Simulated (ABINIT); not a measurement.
# Geometry relaxation, with input and output: Ti₂C (part 4 of 4)

The same run, continued: Ti₂C (R-3m, 3 atoms in the cell); Kohn-Sham DFT of a periodic cell, LDA, PseudoDojo NC SR LDA v0.4.1 standard, no spin polarisation (ABINIT 10.8.3); cutoff 1142.88 eV, 8×8×8 k-mesh, fermi-dirac of 0.05 eV. The structure derives from a Materials Project entry.

Geometry of the input (Å; fractional positions):
```
1.5407  0.8895  4.8138
-1.5407  0.8895  4.8138
0.0000  -1.7790  4.8138
Ti 0.7545  0.7545  0.7545
Ti 0.2455  0.2455  0.2455
C  0.5000  0.5000  0.5000
```

### The program's output, continued
```
================================================================================

 ----iterations are completed or convergence reached----

 Mean square residual over all n,k,spin=   95.554E-10; max=  10.284E-06
 reduced coordinates (array xred) for    3 atoms
       0.753553004247      0.753553004247      0.753553004247
       0.246446995753      0.246446995753      0.246446995753
       0.500000000000      0.500000000000      0.500000000000
 rms dE/dt=  4.5035E-05; max dE/dt=  5.5156E-05; dE/dt below (all hartree)
    1      -0.000055156466     -0.000055156466     -0.000055156466
    2       0.000055156466      0.000055156466      0.000055156466
    3       0.000000000000      0.000000000000      0.000000000000

 cartesian coordinates (angstrom) at end:
    1      0.00000000000000    -0.00000000037911    10.66797324922536
    2      0.00000000000000    -0.00000000012399     3.48892505667264
    3      0.00000000000000    -0.00000000025155     7.07844915294900

 cartesian forces (hartree/bohr) at end:
    1     -0.00000000000000     0.00000000000000     0.00000618515669
    2      0.00000000000000     0.00000000000000    -0.00000618515669
    3     -0.00000000000000    -0.00000000000000    -0.00000000000000
 frms,max,avg= 2.9157108E-06 6.1851567E-06   0.000E+00  0.000E+00  0.000E+00 h/b

 cartesian forces (eV/Angstrom) at end:
    1     -0.00000000000000     0.00000000000000     0.00031805354465
    2      0.00000000000000     0.00000000000000    -0.00031805354465
    3     -0.00000000000000    -0.00000000000000    -0.00000000000000
 frms,max,avg= 1.4993188E-04 3.1805354E-04   0.000E+00  0.000E+00  0.000E+00 e/A
 length scales=  9.509838620498  9.509838620498  9.509838620594 bohr
              =  5.032389873919  5.032389873919  5.032389873969 angstroms
 Fermi (or HOMO) energy (hartree) =   0.37511   Average Vxc (hartree)=  -0.45943
 Eigenvalues (hartree) for nkpt=  65  k points:
 kpt#   1, nband= 18, wtk=  0.00195, kpt=  0.0000  0.0000  0.0000 (reduced coord)
  -1.68331   -1.67851   -0.83690   -0.81425   -0.81425   -0.81153   -0.81091   -0.81091
  -0.04065    0.19157    0.27909    0.27909    0.30683    0.39330    0.39330    0.41306
   0.45122    0.45122
      occupation numbers for kpt#   1
   2.00000    2.00000    2.00000    2.00000    2.00000    2.00000    2.00000    2.00000
   2.00000    2.00000    2.00000    2.00000    2.00000    0.00010    0.00010    0.00000
   0.00000    0.00000
 prteigrs : prtvol=0 or 1, do not print more k-points.

--- !EnergyTerms
iteration_state     : {dtset: 1, itime: 8, icycle: 1, }
comment             : Components of total free energy in Hartree
kinetic             :  5.09988826319025E+01
hartree             :  2.53537042375829E+01
xc                  : -1.94698643646892E+01
Ewald energy        : -9.18435249900272E+01
psp_core            :  3.76906415033546E+00
local_psp           : -9.41394150288336E+01
non_local_psp       :  5.27726184541806E-01
internal            : -1.24803427179187E+02
'-kT*entropy'       : -4.72642400690854E-04
total_energy        : -1.24803899821588E+02
total_energy_eV     : -3.39608712304995E+03
band_energy         : -1.37250093517104E+01
...

 rms coord change=  7.7499E-04   atom, delta coord (reduced):
     1       -0.000949165753     -0.000949165753     -0.000949165753
     2        0.000949165753      0.000949165753      0.000949165753
     3        0.000000000000      0.000000000000      0.000000000000

 Cartesian components of stress tensor (hartree/bohr^3)
  sigma(1 1)=  7.04869409E-08  sigma(3 2)=  5.29694532E-13
  sigma(2 2)=  7.04893466E-08  sigma(3 1)=  0.00000000E+00
  sigma(3 3)=  1.01143984E-07  sigma(2 1)=  0.00000000E+00

-Cartesian components of stress tensor (GPa)         [Pressure= -2.3745E-03 GPa]
- sigma(1 1)=  2.07379740E-03  sigma(3 2)=  1.55841512E-08
- sigma(2 2)=  2.07386818E-03  sigma(3 1)=  0.00000000E+00
- sigma(3 3)=  2.97575876E-03  sigma(2 1)=  0.00000000E+00

== END DATASET(S) ==============================================================
================================================================================

 -outvars: echo values of variables after computation  --------
            acell      9.5098386205E+00  9.5098386205E+00  9.5098386206E+00 Bohr
           etotal     -1.2480389982E+02
            fcart     -5.2500616628E-22  2.8141867495E-23  6.1851566855E-06
                       1.0896947978E-21  4.2766455217E-22 -6.1851566855E-06
                      -5.6468863150E-22 -4.5580641967E-22 -0.0000000000E+00
            rprim      3.0085333063E-01  1.7369775138E-01  9.3771870229E-01
                      -3.0085333063E-01  1.7369775138E-01  9.3771870229E-01
                       0.0000000000E+00 -3.4739550285E-01  9.3771870228E-01
           strten      7.0486940907E-08  7.0489346650E-08  1.0114398429E-07
                       5.2969453186E-13  0.0000000000E+00  0.0000000000E+00
           xangst      1.0997624306E-16 -3.7910647575E-10  1.0667973249E+01
                       3.2415321594E-17 -1.2398570682E-10  3.4889250567E+00
                       3.3456436931E-17 -2.5154604276E-10  7.0784491529E+00
             xred      7.5355300425E-01  7.5355300425E-01  7.5355300425E-01
                       2.4644699575E-01  2.4644699575E-01  2.4644699575E-01
                       5.0000000000E-01  5.0000000000E-01  5.0000000000E-01
 Calculation completed.
```

### Trajectory as extended XYZ (Å, eV, eV/Å), 8 frames, from step=0 to step=7
```
3
Lattice="1.5407 0.8895 4.8138 -1.5407 0.8895 4.8138 0.0000 -1.7790 4.8138" Properties=species:S:1:pos:R:3:forces:R:3 step=0 energy=-3396.02952
Ti    0.0000    0.0000   10.8960    0.0000   0.0000   0.3476
Ti    0.0000    0.0000    3.5453    0.0000   0.0000  -0.3476
C     0.0000    0.0000    7.2207    0.0000   0.0000   0.0000
3
Lattice="1.5261 0.8811 4.7713 -1.5261 0.8811 4.7713 0.0000 -1.7622 4.7713" Properties=species:S:1:pos:R:3:forces:R:3 step=1 energy=-3396.07458
Ti    0.0000    0.0000   10.8034    0.0000   0.0000  -0.0281
Ti    0.0000    0.0000    3.5105    0.0000   0.0000   0.0281
C     0.0000    0.0000    7.1570    0.0000   0.0000   0.0000
3
Lattice="1.5163 0.8754 4.7444 -1.5163 0.8754 4.7444 0.0000 -1.7508 4.7444" Properties=species:S:1:pos:R:3:forces:R:3 step=2 energy=-3396.08313
Ti    0.0000    0.0000   10.7421    0.0000   0.0000  -0.2388
Ti    0.0000    0.0000    3.4911    0.0000   0.0000   0.2388
C     0.0000    0.0000    7.1166    0.0000   0.0000   0.0000
3
Lattice="1.5154 0.8749 4.7426 -1.5154 0.8749 4.7426 0.0000 -1.7498 4.7426" Properties=species:S:1:pos:R:3:forces:R:3 step=3 energy=-3396.08419
Ti    0.0000    0.0000   10.7356    0.0000   0.0000  -0.2056
Ti    0.0000    0.0000    3.4921    0.0000   0.0000   0.2056
C     0.0000    0.0000    7.1139    0.0000   0.0000   0.0000
3
Lattice="1.5123 0.8731 4.7329 -1.5123 0.8731 4.7329 0.0000 -1.7462 4.7329" Properties=species:S:1:pos:R:3:forces:R:3 step=4 energy=-3396.08686
Ti    0.0000    0.0000   10.7008    0.0000   0.0000  -0.0053
Ti    0.0000    0.0000    3.4978    0.0000   0.0000   0.0053
C     0.0000    0.0000    7.0993    0.0000   0.0000   0.0000
3
Lattice="1.5126 0.8733 4.7303 -1.5126 0.8733 4.7303 0.0000 -1.7466 4.7303" Properties=species:S:1:pos:R:3:forces:R:3 step=5 energy=-3396.08695
Ti    0.0000    0.0000   10.6945    0.0000   0.0000   0.0005
Ti    0.0000    0.0000    3.4964    0.0000   0.0000  -0.0005
C     0.0000    0.0000    7.0955    0.0000   0.0000   0.0000
3
Lattice="1.5140 0.8741 4.7193 -1.5140 0.8741 4.7193 0.0000 -1.7482 4.7193" Properties=species:S:1:pos:R:3:forces:R:3 step=6 energy=-3396.08712
Ti    0.0000    0.0000   10.6685    0.0000   0.0000   0.0027
Ti    0.0000    0.0000    3.4892    0.0000   0.0000  -0.0027
C     0.0000    0.0000    7.0789    0.0000   0.0000   0.0000
3
Lattice="1.5140 0.8741 4.7190 -1.5140 0.8741 4.7190 0.0000 -1.7482 4.7190" Properties=species:S:1:pos:R:3:forces:R:3 step=7 energy=-3396.08712
Ti    0.0000    0.0000   10.6680    0.0000   0.0000   0.0003
Ti    0.0000    0.0000    3.4889    0.0000   0.0000  -0.0003
C     0.0000    0.0000    7.0784    0.0000   0.0000   0.0000
```

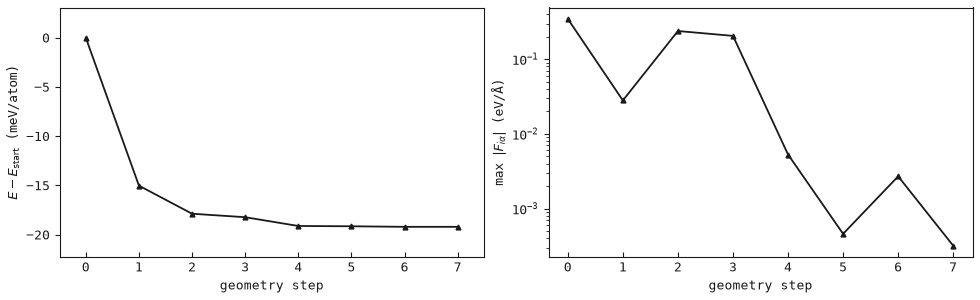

Progress of the relaxation, step by step (steps are counted from 0).

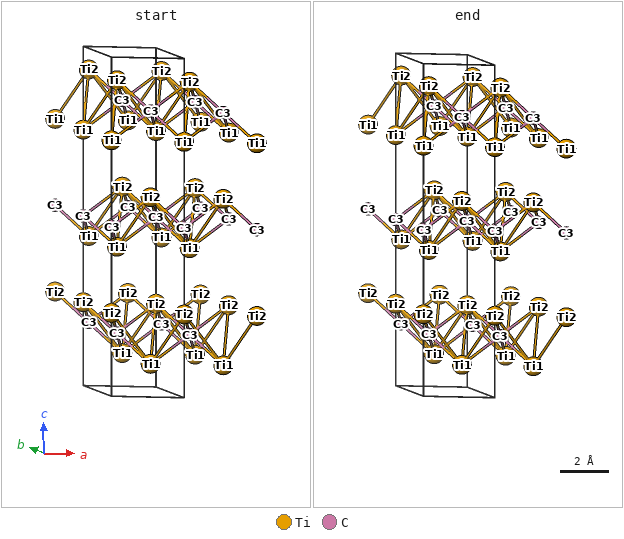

Before (left) and after (right) the relaxation, at one scale (ball-and-stick view of the cell 3 times as large as that of the calculation, set on its symmetry axes, repeated 2 × 2 × 1, seen slightly off an axis). Over 7 geometry steps the energy falls by 19.2 meV per atom. Largest force component: 0.35 eV/Å at the start, 0.00032 eV/Å at the end. The largest moves relative to the cell, 0.013 Å, are those of Ti1 and Ti2. C stays in place. Cell: a = b 3.081 → 3.028 Å (−1.7 %), c 14.441 → 14.157 Å (−2.0 %). Volume −5.3 %. Distances before and after: Ti1–Ti2 2.889 → 2.856 Å, Ti1–C3 2.112 → 2.081 Å. The space group stays R-3m (No. 166). (Atoms are counted from 1 in the order of the input.)

Cost: the LDA cell relaxation behind this (3 atoms in its input) took 12 min (wall time) on 4 MPI ranks of Intel Xeon 6975P-C (Granite Rapids). Command: `mpirun --bind-to none -np 4 abinit run.abi > log 2>&1`. The host was shared with other jobs.
